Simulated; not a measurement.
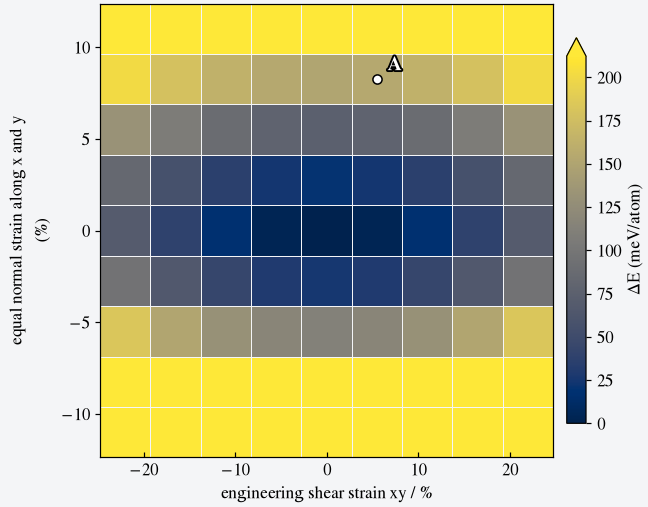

PbSe (Fm-3m, No. 225; 2 atoms in the cell). The energy is mapped over two homogeneous strains (x, y and z along the cube axes). First axis: engineering shear strain xy. Second axis: equal normal strain along x and y. Nothing is relaxed (symmetry fixes all fractional coordinates). Grid: 9 × 9 points; 45 points were computed and 36 follow by symmetry. Points are written as (first, second). Energies are in meV/atom, from the lowest grid point. 17 points of the grid have a gap on the k-mesh. The D3 coefficients switch with the coordination numbers inside this range, which puts artificial structure into the map. Method: DFT LDA+D3(BJ), scalar-relativistic, plane waves, PAW. Settings: cutoff 420 eV, k-mesh 10×10×10, gaussian smearing 0.03 eV, no spin polarisation.

The picture shows one coloured cell a grid point, one colour for all values above the top of the scale, the point A.

Which way does the force act at A, and how strong is it?

A, at (5.5 %, 8.25 %), is not a stationary point. The computed force is 1.2 meV/atom for each 1 % towards smaller values of engineering shear strain xy and 29 meV/atom for each 1 % towards smaller values of the second coordinate.

The run behind this (2 atoms in its input) took 1.9 min of wall time on one thread of AMD EPYC 9R45 (Zen 5). Command: `dft run input.yaml --threads 1 --pin off --max-ram 2048MiB --backend cpu --events-out ev --progress --plain --runs-dir out`. The host was shared with other jobs. The program was a development build.
